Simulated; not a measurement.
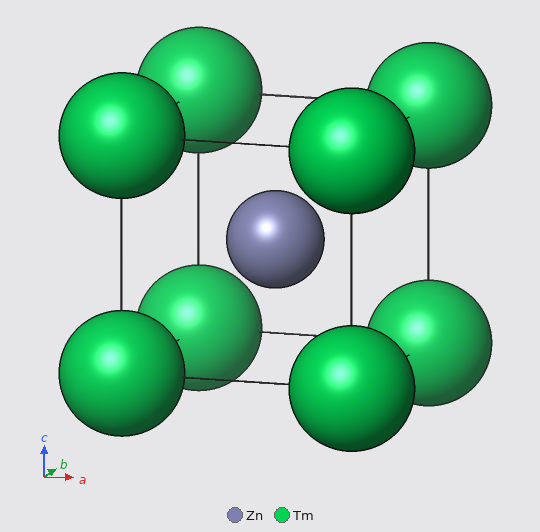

Crystal structure, spheres-only style, seen slightly off an axis. The conventional unit cell is outlined; an atom on or near a face, edge or corner is repeated at each equivalent position.

**Formula?**

TmZn. The cell holds 1 Tm, 1 Zn, counting shared atoms by their share.

**Which of the Bravais lattices applies?**

Primitive cubic.

**Name the space group.**

Pm-3m (No. 221), with Zn on 1b and Tm on 1a.

Provenance: a structure as deposited in the Crystallography Open Database. It went into a calculation with the program.

Cost: the run behind this needed 51 s of wall time on 2 threads of Intel Xeon Platinum 8259CL (Skylake/Cascade Lake). Shared host; development build.
